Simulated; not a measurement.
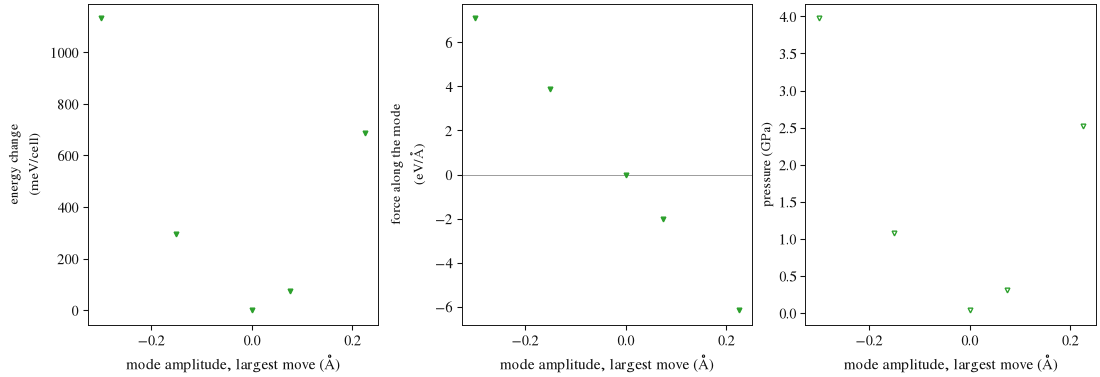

Plotted: energy change, force along the mode and pressure against mode amplitude for Ti₂AlC, space group P6_3/mmc (No. 194).

Starting cell:
```yaml
crystal:
  lattice:
    - [3.05474, 0.00000, 0.00000]
    - [-1.52737, 2.64548, 0.00000]
    - [0.00000, 0.00000, 13.71823]
  atoms:
    - { symbol: Ti, position: [0.33333, 0.66667, 0.08346] }
    - { symbol: Ti, position: [0.66667, 0.33333, 0.58346] }
    - { symbol: Ti, position: [0.66667, 0.33333, 0.91654] }
    - { symbol: Ti, position: [0.33333, 0.66667, 0.41654] }
    - { symbol: Al, position: [0.33333, 0.66667, 0.75000] }
    - { symbol: Al, position: [0.66667, 0.33333, 0.25000] }
    - { symbol: C, position: [0.00000, 0.00000, 0.00000] }
    - { symbol: C, position: [0.00000, 0.00000, 0.50000] }
```

Displacement pattern for amplitude 1 (x, y, z for each atom, in the order of the cell):
```csv
atom,x,y,z
Ti1,-0.02,-0.02,0.00
Ti2,-0.71,-0.71,0.00
Ti3,0.02,0.02,0.00
Ti4,0.71,0.71,0.00
Al5,0.16,0.16,0.00
Al6,-0.16,-0.16,0.00
C7,0.00,0.00,0.00
C8,0.00,0.00,0.00
```

Calculation: a normal mode of the cell frozen into a crystal at growing amplitude, by plane-wave density functional theory with PAW datasets, free energies less that of the undisturbed cell, pressure positive in compression; scalar-relativistic. Level: r2SCAN, no spin polarisation.

wave cutoff 500 eV; k mesh 12×12×4; occupations Gaussian; smearing width 0.15 eV; k shift (0, 0, 0) (mesh steps); start relaxed.

Q: Is the starting structure at a minimum along this coordinate?

A: Yes: the energy rises on both sides of the starting structure, which is therefore a minimum along this path.

Q: How does the force along the mode vary with mode amplitude?

A: It falls from 7.1 eV/Å at mode amplitude −0.300 Å to −6.2 eV/Å at 0.225 Å, and changes sign near 0.00 Å.

Q: What does the pressure do across the range?

A: It goes from 3.975 GPa at mode amplitude −0.300 Å to 2.519 GPa at 0.225 Å, not monotonically, with a low of 0.038 GPa at 0.000 Å.

Cost: 5 of the runs behind this (r2SCAN single point; inputs of 8 atoms) needed 18 to 83 s of wall time each (median 80 s), on 2 threads of AMD EPYC 7R43 (Zen 3). Launch command: `dft run input.yaml --threads 2 --pin off --max-ram 5120MiB --backend cpu --events-out ev --progress --plain --runs-dir out`. The hosts were shared with other jobs. The program was a development build.
